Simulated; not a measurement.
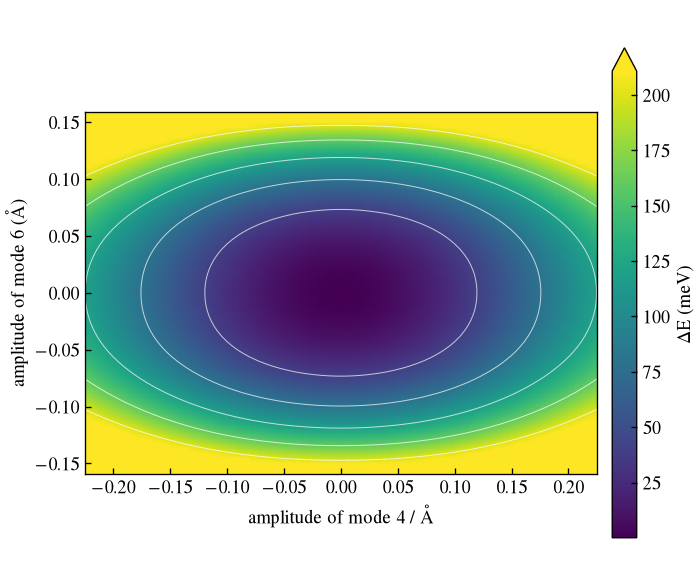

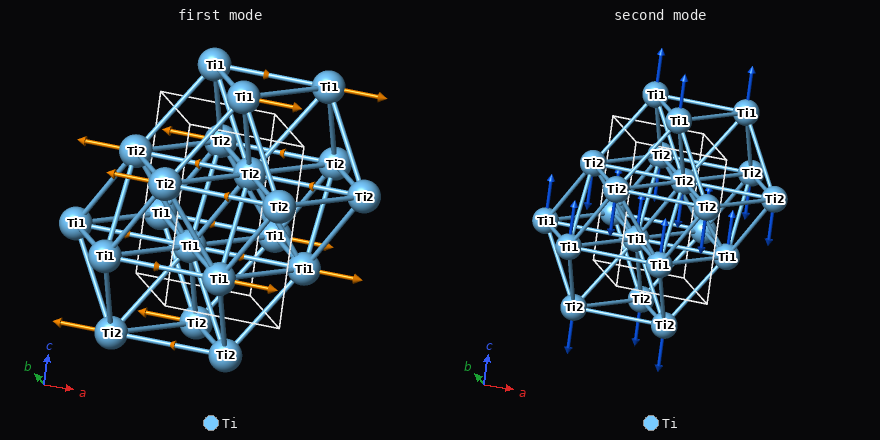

Energy landscape of Ti (P6_3/mmc, No. 194; 2 atoms in the cell). 
- The energy is mapped over two normal modes frozen in (zone-centre modes of the 2-atom cell of this scan).
- First axis: amplitude of mode 4 (130 cm⁻¹), largest displacement. Second axis: amplitude of mode 6 (183 cm⁻¹), largest displacement.
- Nothing is relaxed (the cell and all other modes fixed).
- The scan uses a 7 × 7 grid; 16 points were computed and 33 follow by symmetry.
- Points are written as (first, second).
- All energies are given in meV per cell relative to the lowest grid point.
- Computed with an electronic-structure code, DFT PBE, scalar-relativistic, plane waves, PAW. Settings: cutoff 520 eV, k-mesh 18×18×10 in the order of the run's cell vectors, gaussian smearing 0.15 eV, no spin polarisation.

In the figure: a smooth colour map with a few white contour lines, one colour for all values above the top of the scale. Between grid points the surface is interpolated. The second picture is the structure at the lowest point

Where are the wells?

Answer. The lowest grid point is at (0.000 Å, 0.000 Å). It is the only kind of minimum in the scanned range. The highest grid point, (−0.225 Å, −0.159 Å), lies 347 meV above the lowest.

Each point was launched as `dft run input.yaml --threads 1 --pin off --max-ram 2048MiB --backend cpu --events-out ev --progress --plain --runs-dir out`. Time for the 16 points that were run: 22 min on 1 thread of Arm Neoverse N1 (shared host).

PAW datasets: the set soft_1.
